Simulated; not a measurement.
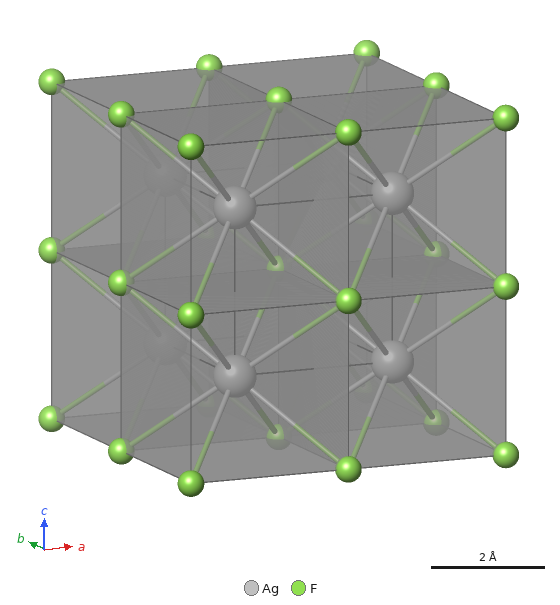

This is a symmetric starting cell of AgF (made from another compound by putting F in place of Cl). The picture is a polyhedral view of the cell of the calculation, seen slightly off an axis.

Theory: DFT PBE, scalar-relativistic, plane waves, PAW. Set-up: plane-wave cutoff 420 eV; k-point mesh 14 × 14 × 14; occupations gaussian; smearing width 0.1 eV; no spin polarisation.

The variant: All lengths are scaled by +2.7 % (volume +8.2 %), the atoms keeping their fractional coordinates. No relaxation follows. The starting cell wasn't computed here and needn't be at equilibrium, so the pressure needn't be due to the change alone.

The input:
```yaml
crystal:
  lattice:
    - [3.1400499361, 0.0, 0.0]
    - [0.0, 3.1400499361, 0.0]
    - [0.0, 0.0, 3.1400499361]
  atoms:
    - { symbol: Ag, position: [0.0, 0.0, 0.0] }
    - { symbol: F, position: [0.5, 0.5, 0.5] }
basis:
  ecutwfc: 420
kpoints:
  mp_grid: { grid: [14, 14, 14] }
hamiltonian:
  xc: pbe
scf:
  occupations: { method: gaussian, width: 0.1 }
output:
  forces: true
  stress: true
  eigenvalues: true
  populations: true
```

> What is the effect?

Near-neighbour distances before and after: Ag–F 2.649 → 2.719 Å. The space group stays Pm-3m (No. 221). The pressure is −5.7 GPa (not all of it need come from the change, since the unchanged cell can be under pressure at this level too). All forces vanish by symmetry.

The changed structure in the same view:

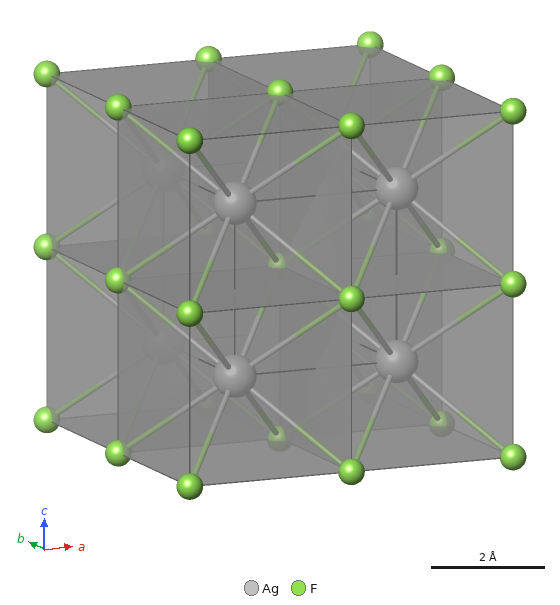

Time and hardware: the PBE single point behind this (2 atoms in its input) took 3.2 s of wall time on one thread (processor not recorded). The program was a development build.
